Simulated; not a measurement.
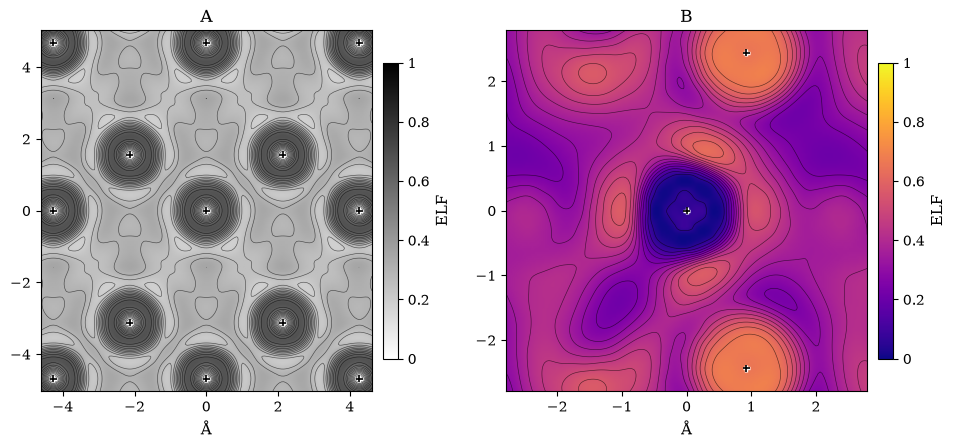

The ELF of 2 systems, each on a plane through atoms (crosses mark nuclei in the plane).

Computed with an electronic-structure code, DFT r2SCAN, scalar-relativistic, plane waves, PAW.

System 1: Ru, the (110) plane of the conventional cell. Space group P6₃/mmc; computed without spin polarisation.

```
Ru
1.0
     2.70235    0.00000    0.00000
    -1.35117    2.34030    0.00000
     0.00000    0.00000    4.26597
Ru
2
Direct
  0.33333 0.66667 0.25000
  0.66667 0.33333 0.75000
```

System 2: AlPt, the (100) plane of the conventional cell. Space group P2₁3; a cell that goes back to a database of computed crystals (as listed there, or changed since), not necessarily the ambient phase.

```
CELL_PARAMETERS angstrom
4.87796 0.00000 0.00000
0.00000 4.87796 0.00000
0.00000 0.00000 4.87796
ATOMIC_POSITIONS crystal
Al 0.84411 0.84411 0.84411
Al 0.65589 0.15589 0.34411
Al 0.34411 0.65589 0.15589
Al 0.15589 0.34411 0.65589
Pt 0.15494 0.15494 0.15494
Pt 0.34506 0.84506 0.65494
Pt 0.65494 0.34506 0.84506
Pt 0.84506 0.65494 0.34506
```

Match each panel to its system.

Panel A is system 1, Ru: the plane holds Ru. Ru–Ru (2.64 Å): the ELF is about 0.35 at the midpoint. Panel B is system 2, AlPt: the plane holds Al and Pt. Al–Pt (2.60 Å): the ELF is about 0.45 at the midpoint.

Wall-clock times: r2SCAN cell relaxation (2 atoms), 42 s on one thread of Intel Xeon Platinum 8488C (Sapphire Rapids); r2SCAN single point (8 atoms), 4.3 min on 2 threads of Intel Xeon Platinum 8259CL (Skylake/Cascade Lake). The times give a sense of scale, and aren't a controlled comparison. The hosts were shared, so the times are rough. The program was a development build.
